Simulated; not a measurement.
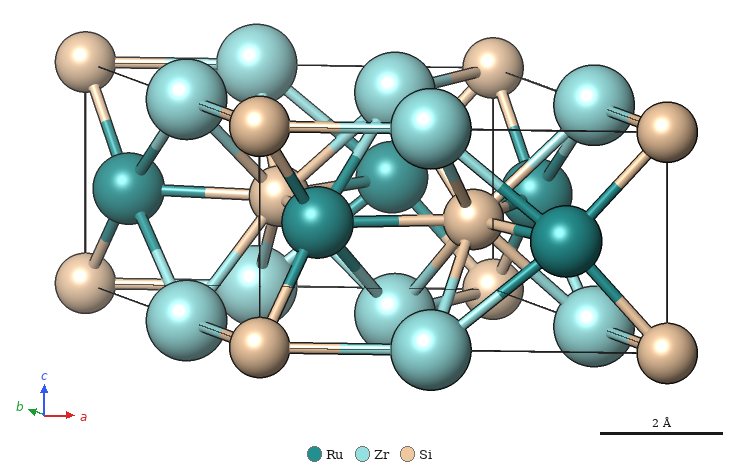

Structure drawing (ball-and-stick), viewed slightly off an axis. Atoms at the boundary of the conventional unit cell (the box) are drawn once for each face, edge or corner they touch. Cell: a = 6.738 Å, b = 6.738 Å, c = 3.702 Å, α = 90.00°, β = 90.00°, γ = 120.00°.

It has the composition ZrSiRu. The atoms follow space group P-62m (No. 189); the Bravais lattice is primitive hexagonal. Atoms per cell: 9 (3 Zr, 3 Si, 3 Ru).

Where the cell comes from: a structure as deposited in the Crystallography Open Database, scaled to 102.5 % of the listed volume. No relaxation was applied. It was run through an electronic-structure code as a DFT input.

Cost: the run behind this (9 atoms in its input) needed 1.9 min on one thread (processor not recorded). The program was a development build.
